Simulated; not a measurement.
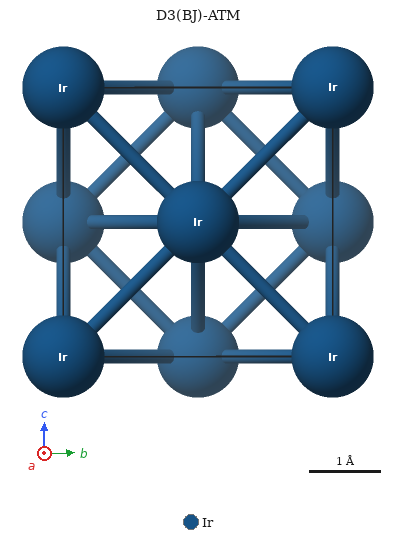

Crystalline Ir (set up in P-1), relaxed (cell and atoms) with several dispersion corrections. The picture shows the result with D3(BJ)-ATM. The picture is a ball-and-stick view of the larger cell on standard axes (4 times the calculation's cell), seen along the a axis.

Computed with an electronic-structure code: r2SCAN, built-in PAW. (plane-wave cutoff 500 eV; k-point mesh 12 × 13 × 11; occupations fermi-dirac; smearing width 0.05 eV; no spin polarisation; cell and atoms relaxed; force threshold 0.01 eV/Å)

| dispersion correction | volume (Å³/atom) | a (Å) | b (Å) | c (Å) |
| --- | --- | --- | --- | --- |
| rVV10 | ? | ? | ? | ? |
| D3(BJ)-ATM | 14.144 | 3.841 | 3.839 | 3.837 |
| none | 14.206 | 3.847 | 3.845 | 3.842 |
| D3(BJ) | 14.059 | 3.833 | 3.832 | 3.829 |
| D4 | 14.107 | 3.838 | 3.836 | 3.833 |

Question: Estimate the missing row from the others, and compare with the calculation.

Answer: With rVV10 the volume falls between D3(BJ) (14.059) and D4 (14.107). The calculation gives 14.084 Å³/atom (a = 3.836 Å, b = 3.834 Å, c = 3.831 Å). In order of volume: D3(BJ) < rVV10 < D4 < D3(BJ)-ATM < none; the spread is 1.0 %.

Whether another phase lies lower wasn't checked.

Cost: 5 timed runs behind this took 78 to 92 s of wall time each (median 79 s), on 2 threads of Arm Neoverse V2. For example: r2SCAN+D4 cell relaxation, 78 s; r2SCAN+D3(BJ) cell relaxation, 79 s; r2SCAN cell relaxation, 84 s. The times give a sense of scale, and aren't a controlled comparison. The hosts were shared, and the program was a development build.
